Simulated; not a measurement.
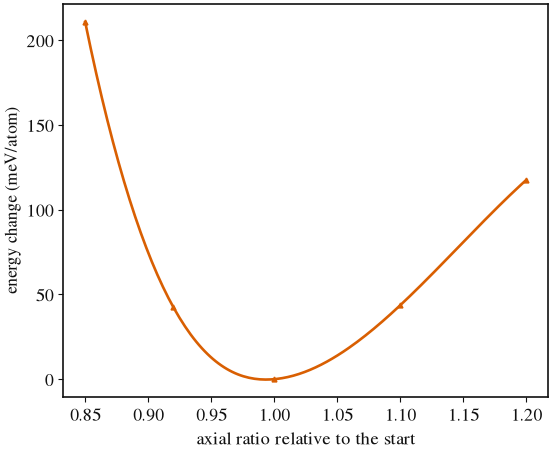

The picture above shows the energy change against relative axial ratio for TePt, space group P6_3/mmc (No. 194).

Structure:
```yaml
crystal:
  lattice:
    - [4.11100, 0.00000, 0.00000]
    - [-2.05550, 3.56023, 0.00000]
    - [0.00000, 0.00000, 5.44600]
  atoms:
    - { symbol: Te, position: [0.33333, 0.66667, 0.25000] }
    - { symbol: Te, position: [0.66667, 0.33333, 0.75000] }
    - { symbol: Pt, position: [0.00000, 0.00000, 0.00000] }
    - { symbol: Pt, position: [0.00000, 0.00000, 0.50000] }
```

Computed with an electronic-structure code: deformation of a crystal at fixed volume, lengths along the axis scaled against those across it, fractional coordinates fixed, by plane-wave density functional theory with PAW datasets, free energies less that of the undisturbed cell, pressure positive in compression; scalar-relativistic. Level: LDA, no spin polarisation.

wave cutoff 420 eV; k mesh 15×15×10; occupations Gaussian; smearing width 0.15 eV; k shift (0, 0, 0) (mesh steps); start as given; path axial; axis direction (0, 0, 1) (Cartesian unit vector).

From this curve and the settings, what does the calculation give for the pressure at the same points?

The pressure goes from 14.239 GPa at relative axial ratio 0.85 to 8.859 GPa at 1.20, not monotonically, with a low of 8.623 GPa at 1.10.

```tsv
axial ratio relative to the start	pressure (GPa)
0.85	14.239
0.92	10.289
1.00	8.704
1.10	8.623
1.20	8.859
```

Note: reference crystal is not relaxed; the atomic fractions, and in a volume scan the shape, are frozen while scaling, which makes layered, chain and framework solids too stiff.

Timing: 5 of the runs behind this (LDA single point; inputs of 4 atoms) needed 19 to 22 s of wall time each (median 21 s), on one thread (processor not recorded). The program was a development build.
